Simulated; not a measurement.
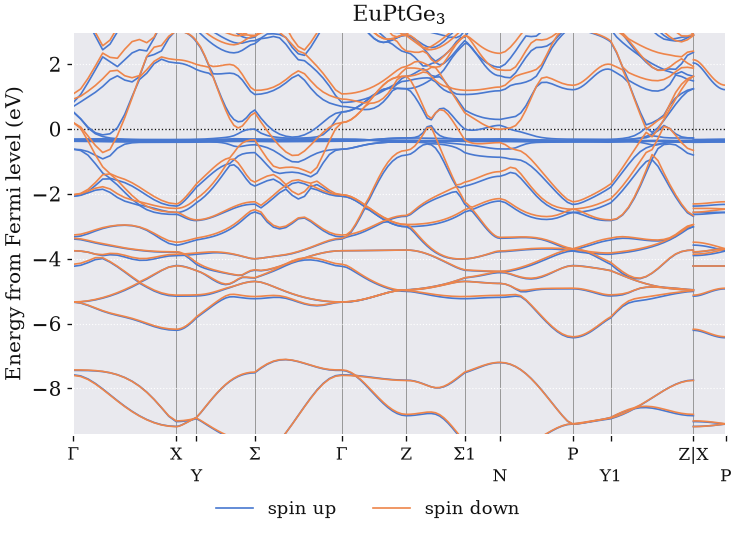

Band structure of EuPtGe₃, space group I4mm (No. 107), 5 atoms in the primitive cell (a = 4.463 Å, c = 10.062 Å (tetragonal axes)). Method: PBE, built-in PAW, collinear spin, ferromagnetic start, no spin-orbit coupling, 8×8×8 k mesh, 420 eV cutoff, Fermi-Dirac smearing of 0.05 eV. Energies are counted from the Fermi level.

A metal: bands cross the Fermi level along this path. At Z the nearest levels lie 0.28 eV below and 1.24 eV above the Fermi level. 4 bands within 1.5 eV of the Fermi level are narrower than 0.3 eV along the path; they lie between −0.4 and −0.2 eV and signal localised states.

The run ends ferromagnetic, with 6.78 μB a cell. Without U or exact exchange the open f shell lies at the Fermi level, which spoils levels, moments and volumes. Spin-orbit coupling is left out, which matters for Pt and Eu. The magnetic state is the one that this start led to; another may lie lower. The k mesh is thin for a metal, so its Fermi level is uncertain. Bands are joined in order of energy, so crossings between the computed points show as kinks or gaps. In reduced coordinates of the cell that was run, X is (0, 0, 0.5), Y is (−0.098, 0.098, 0.5), Σ is (−0.299, 0.299, 0.299), Z is (0.5, 0.5, −0.5), Σ1 is (0.299, 0.701, −0.299), N is (0, 0.5, 0), P is (0.25, 0.25, 0.25) and Y1 is (0.5, 0.5, −0.098).

The PBE band structure behind this (5 atoms in its input) took 33 s (wall time) on 2 threads of AMD EPYC 9R45 (Zen 5), with a peak memory of 1 GiB. Command: `dft run input.yaml --threads 2 --pin off --max-ram 5632MiB --backend cpu --events-out ev --progress --plain --runs-dir out`. The host was shared, and the program was a development build.
